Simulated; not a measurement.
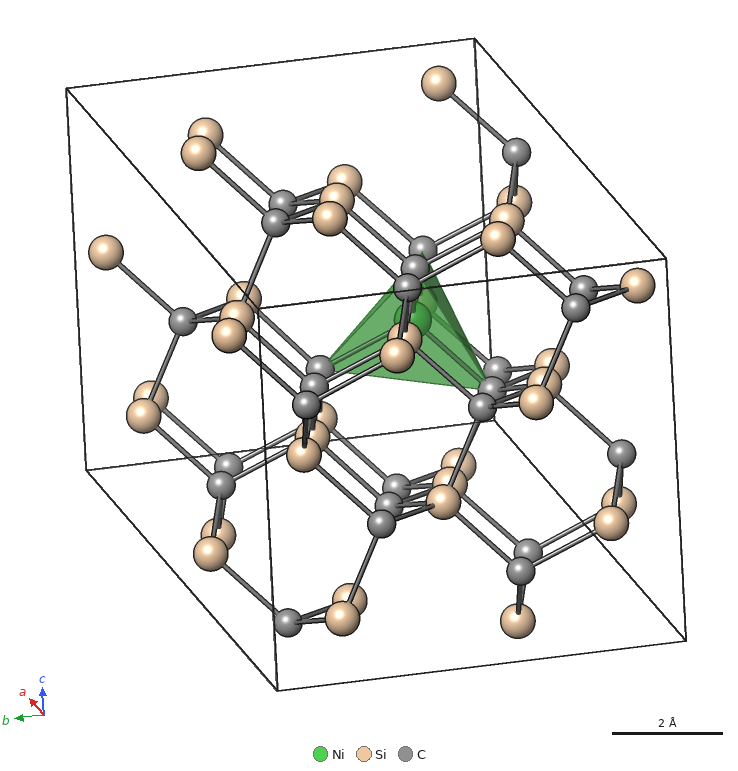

The image is a polyhedral drawing of a crystal, viewed from a general direction. Thin lines show the simulation cell, with boundary atoms drawn in all their periodic places. Cell: a = 7.999 Å, b = 7.999 Å, c = 7.999 Å, α = 84.05°, β = 84.05°, γ = 84.05°.

Characterise what is shown.

- The formula is Si$_{23}$NiC$_{24}$.
- Its lattice is rhombohedral (trigonal R), its space group R3 (No. 146).
- Content of the cell: 23 Si, 1 Ni, 24 C (Z = 1).
- The polyhedra are NiC4 tetrahedra; they share no atoms with one another.
- Ni is linked to four C in a tetrahedral arrangement at about 1.9 Å. Si is coordinated by four C in a tetrahedral arrangement at about 1.9 Å.
- Numbers of contacts at bonding distance: C 4.
- The bonds build a three-dimensional framework.

The structure was taken from a structure listed in the Materials Project, repeated into a supercell with a point defect put in. The atoms were relaxed in a fixed cell with DFT PBE, scalar-relativistic, plane waves, PAW.

Cost: the PBE relaxation behind this (48 atoms in its input) needed 51 s on 4 threads (processor not recorded). Command: `dft run input.yaml --threads 4 --pin off --max-ram 6144MiB --backend cpu --events-out ev --progress --plain --runs-dir out`. The program was a development build.
